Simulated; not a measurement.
System: Sn, space group Fd-3m (No. 227).

Starting cell:
```yaml
crystal:
  lattice:
    - [0.00000, 3.27078, 3.27078]
    - [3.27078, 0.00000, 3.27078]
    - [3.27078, 3.27078, 0.00000]
  atoms:
    - { symbol: Sn, position: [0.50000, 0.50000, 0.50000] }
    - { symbol: Sn, position: [0.75000, 0.75000, 0.75000] }
```

Calculation: deformation of a crystal at fixed volume, lengths along the axis scaled against those across it, fractional coordinates fixed, by plane-wave density functional theory with PAW datasets, free energies less that of the undisturbed cell; scalar-relativistic. Level: PBEsol, no spin polarisation.

- wave cutoff: 420 eV
- k mesh: 18×18×18
- occupations: Gaussian
- smearing width: 0.15 eV
- k shift: (0, 0, 0) (mesh steps)
- start: relaxed
- path: tetragonal
- axis direction: (0, 0, 1) (Cartesian unit vector)

Predict the energy change against relative axial ratio. The relative axial ratio takes the values 0.707, 0.780, 0.850, 1.000, 1.200, 1.414.

The energy change is 141 meV/atom at relative axial ratio 0.707 and 257 meV/atom at 1.414; the lowest computed point is at relative axial ratio 1.000 (0 meV/atom), and no other minimum shows among the points.

```csv
axial ratio relative to the start,energy change (meV/atom)
0.707,141
0.780,91
0.850,47
1.000,0
1.200,84
1.414,257
```

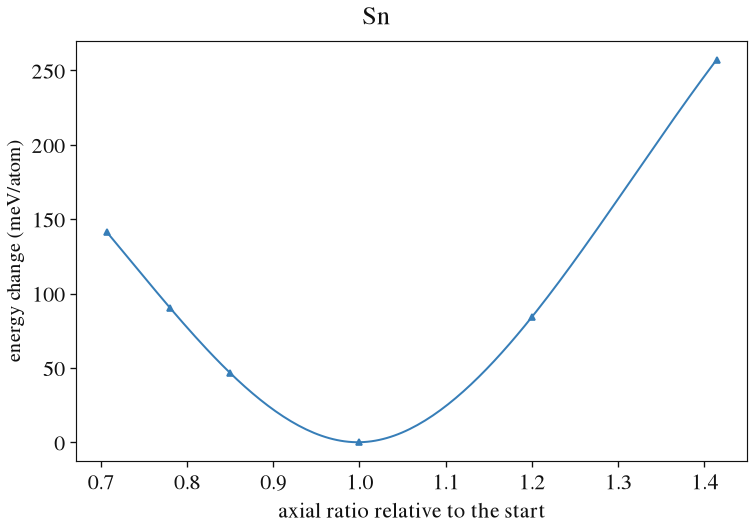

Cost: 6 of the runs behind this (PBEsol single point; inputs of 2 atoms) needed 21 to 51 s of wall time each (median 41 s), on one thread of Intel Xeon Platinum 8259CL (Skylake/Cascade Lake). Launch command: `dft run input.yaml --threads 1 --pin off --max-ram 2560MiB --backend cpu --events-out ev --progress --plain --runs-dir out`. The hosts were shared with other jobs. The program was a development build.
